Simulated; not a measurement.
System: SiO₂, space group I4/mmm (No. 139).

Starting cell:
```
CELL_PARAMETERS angstrom
-4.45533 4.45533 2.60736
4.45533 -4.45533 2.60736
4.45533 4.45533 -2.60736
ATOMIC_POSITIONS crystal
Si 0.17694 0.17694 0.35387
Si 0.82306 0.17694 0.00000
Si 0.17694 0.82306 0.00000
Si 0.82306 0.82306 0.64613
O 0.50000 0.50000 0.50000
O 0.00000 0.50000 0.00000
O 0.50000 0.00000 0.00000
O 0.00000 0.00000 0.50000
O 0.00000 0.20894 0.20894
O 0.79106 0.00000 0.79106
O 0.20894 0.00000 0.20894
O 0.00000 0.79106 0.79106
```

Computed with an electronic-structure code: infrared-active and silent optical phonons at the zone centre of an insulator with atoms at rest in the given cell, intensity summed over the level, zero macroscopic field, imaginary frequencies are negative; PAW. Level: LDA, no spin polarisation.

- wave cutoff: 420 eV
- k mesh: 6×6×6
- occupations: fixed
- pressure: 0 GPa

Predict the infrared spectrum of the zone-centre phonons.

Three modes are imaginary, the softest at 77.9i cm⁻¹, so the structure is dynamically unstable. The strongest infrared line is at 1121.5 cm⁻¹, followed by 1144.2 (53 % of it), 412.4 (26 % of it) and 418.5 (14 % of it).

```json
{"frequency (cm⁻¹)": "-77.9", "degeneracy": "1", "infrared ((D/Å)²/amu)": "0.004"}
{"frequency (cm⁻¹)": "-68.6", "degeneracy": "1", "infrared ((D/Å)²/amu)": "0"}
{"frequency (cm⁻¹)": "-53.2", "degeneracy": "1", "infrared ((D/Å)²/amu)": "0"}
{"frequency (cm⁻¹)": "87.2", "degeneracy": "1", "infrared ((D/Å)²/amu)": "0"}
{"frequency (cm⁻¹)": "246.8", "degeneracy": "1", "infrared ((D/Å)²/amu)": "0"}
{"frequency (cm⁻¹)": "273.6", "degeneracy": "2", "infrared ((D/Å)²/amu)": "0.013"}
{"frequency (cm⁻¹)": "277.2", "degeneracy": "2", "infrared ((D/Å)²/amu)": "0"}
{"frequency (cm⁻¹)": "308.6", "degeneracy": "1", "infrared ((D/Å)²/amu)": "0"}
{"frequency (cm⁻¹)": "321.4", "degeneracy": "2", "infrared ((D/Å)²/amu)": "0.717"}
{"frequency (cm⁻¹)": "326.4", "degeneracy": "1", "infrared ((D/Å)²/amu)": "0"}
{"frequency (cm⁻¹)": "348.3", "degeneracy": "1", "infrared ((D/Å)²/amu)": "0"}
{"frequency (cm⁻¹)": "412.4", "degeneracy": "2", "infrared ((D/Å)²/amu)": "33.1"}
{"frequency (cm⁻¹)": "418.5", "degeneracy": "1", "infrared ((D/Å)²/amu)": "17.6"}
{"frequency (cm⁻¹)": "434.9", "degeneracy": "1", "infrared ((D/Å)²/amu)": "0"}
{"frequency (cm⁻¹)": "541.9", "degeneracy": "1", "infrared ((D/Å)²/amu)": "0"}
{"frequency (cm⁻¹)": "681.4", "degeneracy": "2", "infrared ((D/Å)²/amu)": "2.44"}
{"frequency (cm⁻¹)": "763.7", "degeneracy": "2", "infrared ((D/Å)²/amu)": "0"}
{"frequency (cm⁻¹)": "771.0", "degeneracy": "1", "infrared ((D/Å)²/amu)": "0"}
{"frequency (cm⁻¹)": "771.9", "degeneracy": "1", "infrared ((D/Å)²/amu)": "0"}
{"frequency (cm⁻¹)": "1121.5", "degeneracy": "2", "infrared ((D/Å)²/amu)": "129"}
{"frequency (cm⁻¹)": "1121.5", "degeneracy": "1", "infrared ((D/Å)²/amu)": "0"}
{"frequency (cm⁻¹)": "1142.6", "degeneracy": "1", "infrared ((D/Å)²/amu)": "0"}
{"frequency (cm⁻¹)": "1144.2", "degeneracy": "1", "infrared ((D/Å)²/amu)": "68.2"}
{"frequency (cm⁻¹)": "1234.1", "degeneracy": "1", "infrared ((D/Å)²/amu)": "0"}
{"frequency (cm⁻¹)": "1240.9", "degeneracy": "2", "infrared ((D/Å)²/amu)": "0.719"}
```

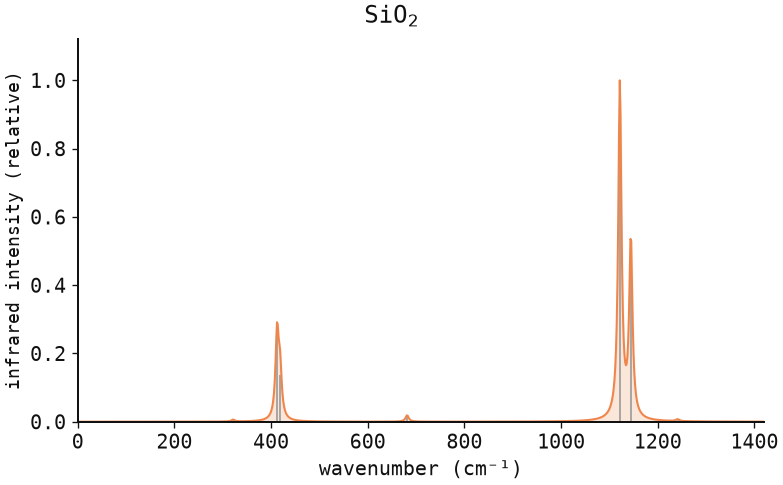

Lines are broadened by Lorentzians of 8.1 cm⁻¹ full width; the spectrum is scaled to its strongest line. These are zero-field (TO) frequencies; inactive modes don't show. Modes with imaginary frequency are left out of the spectrum.

The LDA phonon run behind this took 6.8 min on 4 threads of Intel Xeon Platinum 8488C (Sapphire Rapids), with a peak memory of 3.9 GiB. The command was `dft run input.yaml --threads 4 --pin off --max-ram 12288MiB --backend cpu --events-out ev --progress --plain --runs-dir out`. The host was shared, so the time is rough. The program was a development build.
